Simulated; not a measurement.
Geometry relaxation, with input and output: Al$_{4}$Ru$_{5}$ (part 2 of 2)

The same run, continued: Al$_{4}$Ru$_{5}$ (slab, 9 atoms in the cell); DFT PBEsol, scalar-relativistic, plane waves, PAW, no spin polarisation; cutoff 420 eV, 9×9×1 k-mesh, Gaussian smearing of 0.1 eV. The structure derives from an entry of the Crystallography Open Database. The input holds or restrains some coordinates. It belongs to a series of runs on one base structure; here: clean surface, atoms relaxed.

Geometry of the input (Å; fractional positions):
```
2.9916  0.0000  0.0000
0.0000  2.9916  0.0000
0.0000  0.0000  31.9664
Ru 0.5000  0.5000  0.3128
Al 0.0000  0.0000  0.3596
Ru 0.5000  0.5000  0.4064
Al 0.0000  0.0000  0.4532
Ru 0.5000  0.5000  0.5000
Al 0.0000  0.0000  0.5468
Ru 0.5000  0.5000  0.5936
Al 0.0000  0.0000  0.6404
Ru 0.5000  0.5000  0.6872
```

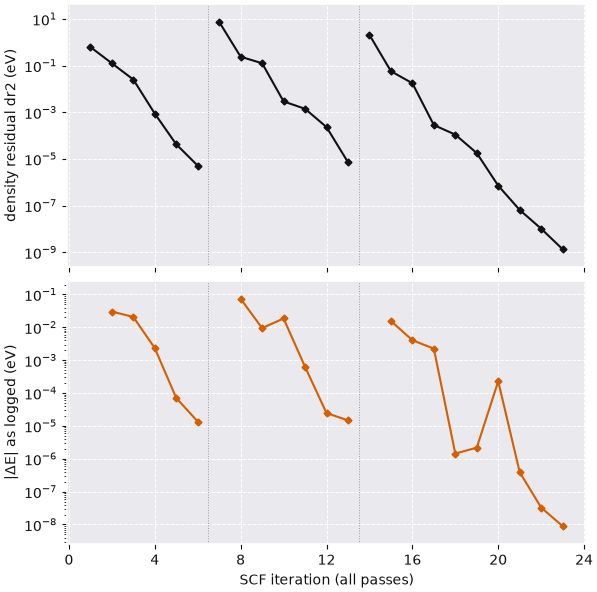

Figure 1. Convergence of the self-consistent field: density residual dr2 and size of the energy change against the SCF iteration. The dotted lines part the SCF passes of the relaxation: geometry steps, rejected trials and re-solves on a re-selected basis. The passes take 6, 7 and 10 iterations.

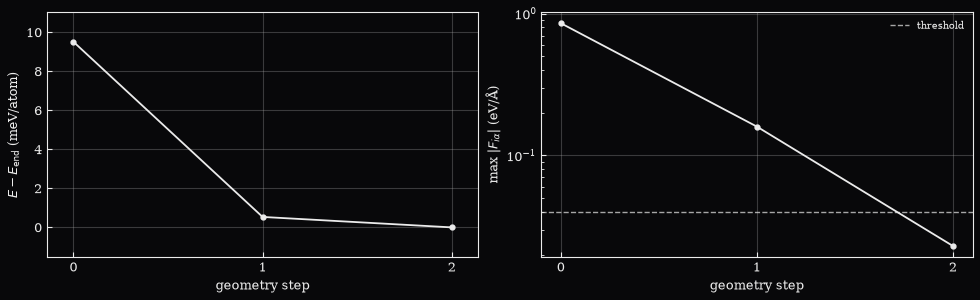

Figure 2. Progress of the restrained relaxation, step by step (the first geometry is step 0 here and step 1 in the log).

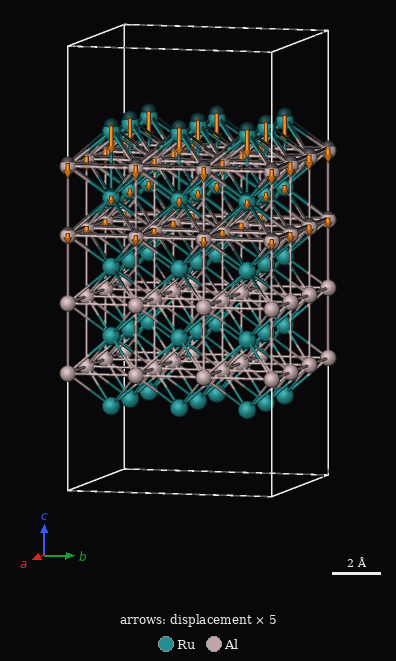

Figure 3. Start (faint) and end (solid) with the displacements as orange arrows, magnified 5 times (ball-and-stick view of the 3 × 3 repeat of the cell, with the vacuum cut short, seen slightly off an axis). After 2 geometry steps the energy has fallen by 9.5 meV per atom. The largest force component left free by the constraints goes from 0.86 to 0.023 eV/Å. The largest move is that of Ru9, 0.25 Å. By element the largest moves are Ru 0.25 Å, Al 0.13 Å. The cell stays as it was. Among the contacts that change: Ru7–Ru9 2.992 → 2.831 Å, Al4–Al6 2.992 → 2.898 Å, Al8–Ru9 2.591 → 2.526 Å, Al6–Al8 2.992 → 2.951 Å. Among the angles that change: Al8–Ru9–Al8 109.5° → 113.7°, Ru7–Ru9–Al8 54.7° → 56.9°, Al8–Ru9–Al8 70.5° → 72.6°. (Atoms are counted from 1 in the order of the input.)

```
SCF converged after 10 iterations
Free energy (F): -31181.226423 eV
Harris-Foulkes:  -31181.226423 eV  (|F-HF|=4.49e-9)
Internal energy: -31181.170440 eV  (E = F + TS)
E sigma→0 (E₀):  -31181.198432 eV
Entropy (-TS):   -0.055983 eV (-6.220 meV/atom)
Fermi energy:    4.521860 eV
Dipole field:    D = 0.002728 V/Å  (p = 0.004313 e·Å, saw-weighted, corrected)
Work function:   Φ+ = 4.4055 eV   Φ− = 4.4927 eV
Levels:          The Fermi level and band energies are counted from a zero that moves with the ramp; work functions are not
--- Per-component energies (eV) ---
  E_band       = -1692.790231
  E_kinetic    = 2683.644639
  E_local      = -151649.912646  (includes V_loc(G=0)·N_el)
  E_nonlocal   = 1776.579577
  E_hartree    = 73972.596371
  E_xc         = -1106.836803
  E_vxc        = -1312.136250  (∫ρ·V_xc dr)
  E_paw        = -18822.971006  (= ΣΔE_a)
  E_vpaw       = -1136.186490  (= ΣTr[D̂ρ^β])
  E_aug_tail   = -0.000968  (compensation charges beyond the density's cutoff)
  E_efield     = 0.000006  (sawtooth field / dipole correction)
  E_vefield    = 0.018618  (∫n·V_field dr)
  E_ewald      = 61964.387354
  E_core_change = 1.343036  (= ΣΔE_core)
  E_smearing   = -0.055983  (= −TS)
  E_closure    = -0.000000  (closes the sum)
  Σ components = -31181.226423   (vs F -31181.226423, Δ=0.00e0)
--- Forces (eV/Å), atoms counted from 1 ---
  atom   1  Ru     0.00000000    -0.00000000     0.84999709
  atom   2  Al    -0.00000000    -0.00000000    -0.26892251
  atom   3  Ru    -0.00000000     0.00000000    -0.50682935
  atom   4  Al    -0.00000000    -0.00000000    -0.09745943
  atom   5  Ru    -0.00000000    -0.00000000    -0.01205407
  atom   6  Al    -0.00000000     0.00000000    -0.00229636
  atom   7  Ru     0.00000000    -0.00000000     0.02300982
  atom   8  Al     0.00000000     0.00000000     0.02058616
  atom   9  Ru    -0.00000000     0.00000000    -0.00605339
  max |Σ_I F_I| component: 2.21e-5 eV/Å
--- Band table (eV; the first three rows and the last of 15) ---
  k-point 0: bands = ["-67.3180", "-67.2586", "-67.2093", "-67.1855", "-67.1648", "-37.5137", "-37.4205", "-37.2802", "-37.2646", "-37.2646", "-37.2553", "-37.2148", "-37.2071", "-37.2071", "-37.1424", "-37.1424", "-37.1332", "-37.1332", "-37.1174", "-37.1174", "-5.0191", "-4.3531", "-3.3529", "-1.9970", "-0.9050", "0.4925", "0.8808", "0.9112", "1.1437", "1.3455", "1.4154", "1.4795", "1.8540", "1.9169", "2.9038", "2.9038", "3.2907", "3.2907", "3.9256", "3.9256", "4.4684", "4.5119", "4.5119", "4.5327", "4.6526", "4.7541", "4.7590", "4.7590", "4.8816", "5.1082", "5.1703", "7.1556", "7.7945", "8.5701", "9.0061", "9.1084"]
  k-point 1: bands = ["-67.3162", "-67.2568", "-67.2076", "-67.1837", "-67.1630", "-37.5108", "-37.4177", "-37.2894", "-37.2777", "-37.2625", "-37.2532", "-37.2316", "-37.2126", "-37.2050", "-37.1653", "-37.1579", "-37.1407", "-37.1405", "-37.1311", "-37.1155", "-4.7863", "-4.1344", "-3.1626", "-1.8788", "-0.6644", "0.5538", "0.9621", "0.9855", "1.2093", "1.4087", "1.4740", "1.6160", "1.9693", "2.0432", "2.8434", "2.9483", "3.0402", "3.3295", "3.5574", "3.9450", "4.1330", "4.3501", "4.4174", "4.5022", "4.5715", "4.6413", "4.7803", "4.8385", "4.9159", "4.9248", "4.9865", "7.2225", "7.9932", "8.7825", "9.2279", "9.3257"]
  k-point 2: bands = ["-67.3116", "-67.2522", "-67.2032", "-67.1793", "-67.1584", "-37.5034", "-37.4106", "-37.3512", "-37.2933", "-37.2716", "-37.2572", "-37.2478", "-37.2228", "-37.2197", "-37.2073", "-37.1997", "-37.1991", "-37.1357", "-37.1257", "-37.1106", "-4.1156", "-3.5118", "-2.6465", "-1.6410", "-0.0260", "0.7188", "1.0273", "1.1132", "1.2123", "1.3714", "1.6659", "2.0153", "2.3419", "2.4161", "2.8025", "2.8748", "3.0646", "3.1222", "3.4269", "3.6088", "3.7555", "3.8561", "3.8872", "4.0882", "4.1517", "4.4446", "4.5283", "4.6650", "4.8574", "5.2807", "5.4161", "7.3053", "8.1503", "8.1955", "9.2849", "9.3807"]
  k-point 14: bands = ["-67.2880", "-67.2287", "-67.1807", "-67.1566", "-67.1347", "-37.4682", "-37.4422", "-37.4418", "-37.3838", "-37.3834", "-37.3763", "-37.3113", "-37.3108", "-37.3092", "-37.3089", "-37.2870", "-37.2866", "-37.2417", "-37.2203", "-37.1793", "-1.4823", "-1.0671", "-0.5522", "-0.1981", "-0.0189", "0.3002", "0.4276", "0.6832", "0.8335", "1.0877", "1.1812", "1.2624", "2.1259", "2.2481", "2.3651", "3.4459", "3.4703", "3.4808", "4.3654", "4.3753", "4.8008", "5.2050", "5.5183", "5.5968", "5.7698", "5.8312", "5.8452", "6.2888", "6.5832", "6.7997", "7.6012", "7.8312", "7.9909", "8.4792", "9.0039", "9.1465"]
--- Relaxed structure (3 steps of the walk, 3 accepted, 0 SCFs on fresh bases) ---
  F+E_penalty+E_count = -31181.22642286 eV   max|allowed force component| = 2.301e-2 eV/Å
  atoms:
    - { symbol: Ru, position: [0.49999999999999994, 0.49999999999999994, 0.3128284718] }
    - { symbol: Al, position: [0.0, 0.0, 0.3596213492] }
    - { symbol: Ru, position: [0.49999999999999994, 0.49999999999999994, 0.4064142359] }
    - { symbol: Al, position: [0.0, 0.0, 0.4532071133] }
    - { symbol: Ru, position: [0.49999999999999994, 0.49999999999999994, 0.4986147003612362] }
    - { symbol: Al, position: [-6.090723417035746e-18, 3.090140303870414e-33, 0.5438590874205455] }
    - { symbol: Ru, position: [0.49999999999999994, 0.49999999999999994, 0.5907905664140932] }
    - { symbol: Al, position: [-8.749848568971337e-18, 2.575116919892012e-33, 0.6361639955498233] }
    - { symbol: Ru, position: [0.49999999999999994, 0.49999999999999994, 0.6793567117649122] }
```

Trajectory as extended XYZ (Å, eV, eV/Å), 3 frames, from step=1 to step=3:
```
9
Lattice="2.9916 0.0000 0.0000 0.0000 2.9916 0.0000 0.0000 0.0000 31.9664" Properties=species:S:1:pos:R:3:forces:R:3 step=1 energy=-31181.14076
Ru    1.4958    1.4958   10.0000    0.0000   0.0000   0.8556
Al    0.0000    0.0000   11.4958    0.0000   0.0000  -0.2715
Ru    1.4958    1.4958   12.9916    0.0000   0.0000  -0.3686
Al    0.0000    0.0000   14.4874    0.0000   0.0000   0.2282
Ru    1.4958    1.4958   15.9832    0.0000   0.0000   0.0000
Al    0.0000    0.0000   17.4790    0.0000   0.0000  -0.2282
Ru    1.4958    1.4958   18.9748    0.0000   0.0000   0.3686
Al    0.0000    0.0000   20.4706    0.0000   0.0000   0.2715
Ru    1.4958    1.4958   21.9664    0.0000   0.0000  -0.8556
9
Lattice="2.9916 0.0000 0.0000 0.0000 2.9916 0.0000 0.0000 0.0000 31.9664" Properties=species:S:1:pos:R:3:forces:R:3 step=2 energy=-31181.22160
Ru    1.4958    1.4958   10.0000    0.0000   0.0000   0.8560
Al    0.0000    0.0000   11.4958    0.0000   0.0000  -0.2606
Ru    1.4958    1.4958   12.9916    0.0000   0.0000  -0.4511
Al    0.0000    0.0000   14.4874    0.0000   0.0000   0.0626
Ru    1.4958    1.4958   15.9615    0.0000   0.0000   0.0123
Al    0.0000    0.0000   17.4328    0.0000   0.0000  -0.1597
Ru    1.4958    1.4958   18.9356    0.0000   0.0000  -0.0551
Al    0.0000    0.0000   20.3825    0.0000   0.0000   0.0618
Ru    1.4958    1.4958   21.7717    0.0000   0.0000  -0.0680
9
Lattice="2.9916 0.0000 0.0000 0.0000 2.9916 0.0000 0.0000 0.0000 31.9664" Properties=species:S:1:pos:R:3:forces:R:3 step=3 energy=-31181.22642
Ru    1.4958    1.4958   10.0000    0.0000   0.0000   0.8500
Al    0.0000    0.0000   11.4958    0.0000   0.0000  -0.2689
Ru    1.4958    1.4958   12.9916    0.0000   0.0000  -0.5068
Al    0.0000    0.0000   14.4874    0.0000   0.0000  -0.0975
Ru    1.4958    1.4958   15.9389    0.0000   0.0000  -0.0121
Al    0.0000    0.0000   17.3852    0.0000   0.0000  -0.0023
Ru    1.4958    1.4958   18.8854    0.0000   0.0000   0.0230
Al    0.0000    0.0000   20.3359    0.0000   0.0000   0.0206
Ru    1.4958    1.4958   21.7166    0.0000   0.0000  -0.0061
```

Run time: the PBEsol relaxation behind this (9 atoms in its input) needed 2.3 min on one thread of Arm Neoverse N1, with a peak memory of 0.51 GiB. Launch command: `dft run input.yaml --threads 1 --pin off --max-ram 2211MiB --backend cpu --events-out ev --progress --plain --runs-dir out`. The host was shared with other jobs. The program was a development build.
